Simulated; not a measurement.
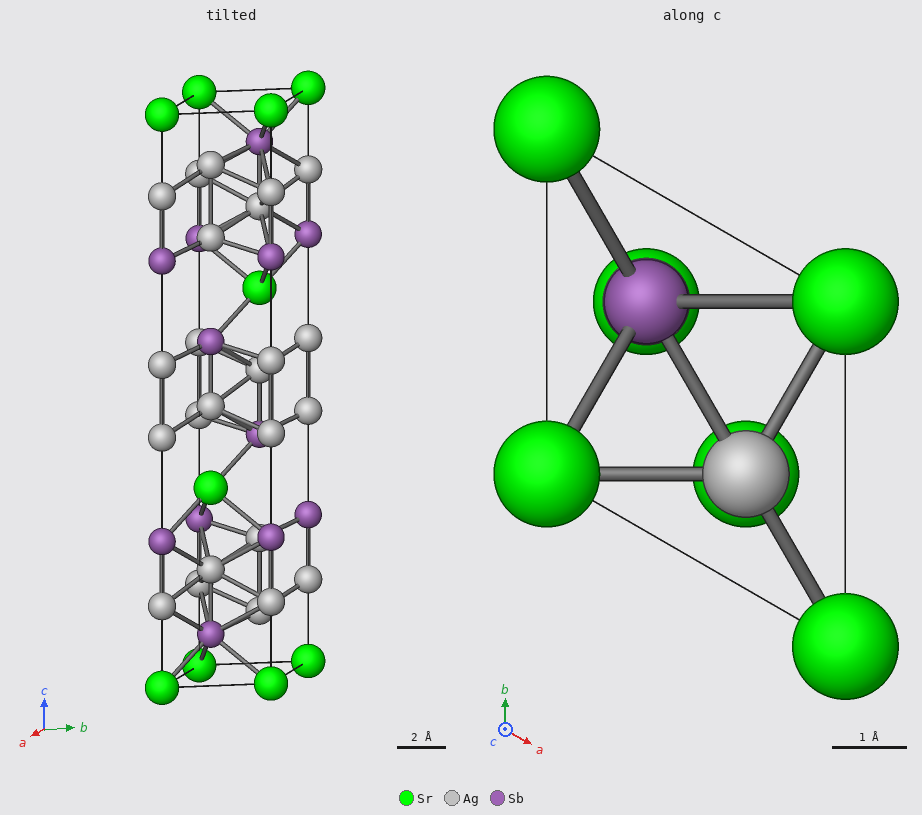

The crystal in a ball-and-stick representation, seen slightly off an axis and along the c axis. The parallelepiped is the conventional unit cell. Cell: a = 4.69 Å, b = 4.69 Å, c = 24.83 Å, α = 90.00°, β = 90.00°, γ = 120.00°.

The cell started as a measured structure from the Crystallography Open Database. Earlier steps of the study, as a rule a relaxation of our own, may have changed the cell and positions, so they can lie some per cent off the listed ones. A calculation with the program used it as input.

Question: Explain the picture.

Answer: The solid is SrAg₄Sb₂. It belongs to space group R-3m (No. 166) and has a rhombohedral (trigonal R) lattice. The cell has 21 atoms, namely 3 Sr, 12 Ag, 6 Sb. The coordination, counted out to bonding distance, is Sr 6, Ag 7 to 10 (mean 8.5) and Sb 10.

Setup: DFT PBEsol, scalar-relativistic, plane waves, PAW; a cutoff energy of 420 eV, k-points about 0.13 Å⁻¹ apart, Gaussian smearing of 0.1 eV, no spin polarisation.

Question: What is the electronic character?

Answer: No gap: in this calculation bands cross the Fermi level.

Question: What charge does Bader's analysis assign to each element?

Answer: Sr +1.31 e; Ag -0.18 to -0.04 e; Sb -0.43 e.

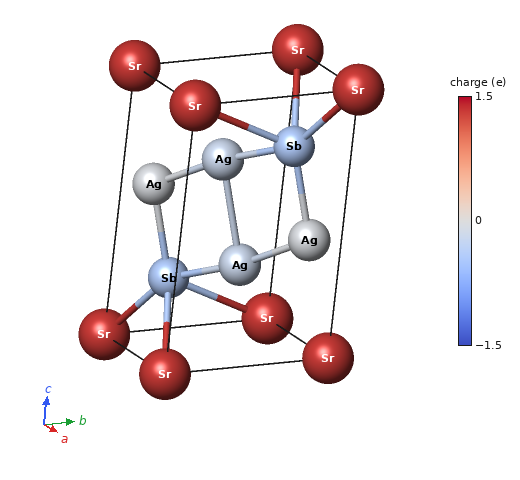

The atoms coloured by those charges. The run's cell of 7 atoms is drawn in a reduced setting, so axes and origin can differ from the first picture.

Question: Are forces and stress small enough to call this relaxed?

Answer: Yes. All forces vanish to within 0.01 eV/Å. The pressure is 0.0 GPa, close to zero.

Run time: a run of the PBEsol single point behind this (7 atoms in its input) needed 4.8 min (wall time) on 2 threads of Arm Neoverse V2, with a peak memory of 3.4 GiB. The command was `dft run input.yaml --threads 2 --pin off --max-ram 5120MiB --backend cpu --events-out ev --progress --plain --runs-dir out`. The host was shared, and the program was a development build.
